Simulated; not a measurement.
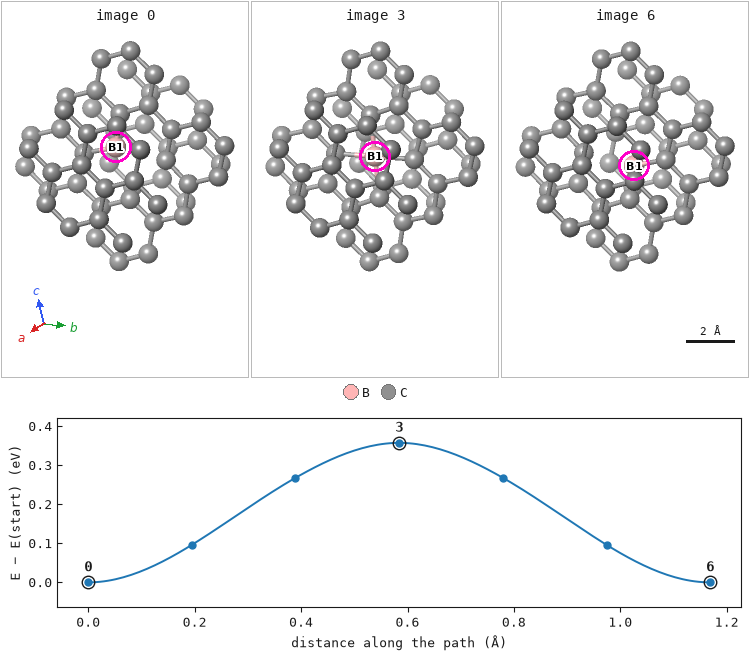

NEB run on a defect cell of composition BC$_{30}$ (31 atoms in the cell). Images are numbered from 0 (start) to 6 (end). A ball-and-stick model of the atoms within 4.8 Å of the middle of the path, seen slightly off an axis. The moving atom is ringed, with any periodic copies. Bonds to atoms that aren't drawn are left out.

Theory: DFT PBE+D3(BJ), scalar-relativistic, plane waves, PAW. Set-up: plane-wave cutoff 420 eV; k-point mesh 4 × 4 × 4; Gaussian smearing 0.1 eV; 5 movable images; climbing image.

> What happens along the path, and what is the barrier?

The B atom travels furthest, 1.10 Å from end to end, along [0 1 −1], on a straight line. At the highest image its nearest neighbour (C) is 1.80 Å away, against 1.51 Å at the start, and the surrounding atoms stand up to 0.08 Å off the mean of their end positions. Breaking: 2 B–C (1.51 → 2.32 Å). Forming: 2 B–C (2.32 → 1.51 Å). The barrier is about 0.36 eV in both directions, with image 3 at the top; the ends have the same energy. The band converged in 4 iterations, with a climbing image at the top.

Limits of the set-up: the periodic images lie only 7.1 Å apart, so the values are limited by the cell's size.

Cost: 14 min on 4 threads of Arm Neoverse V2, on a shared host, peak memory 4 GiB.
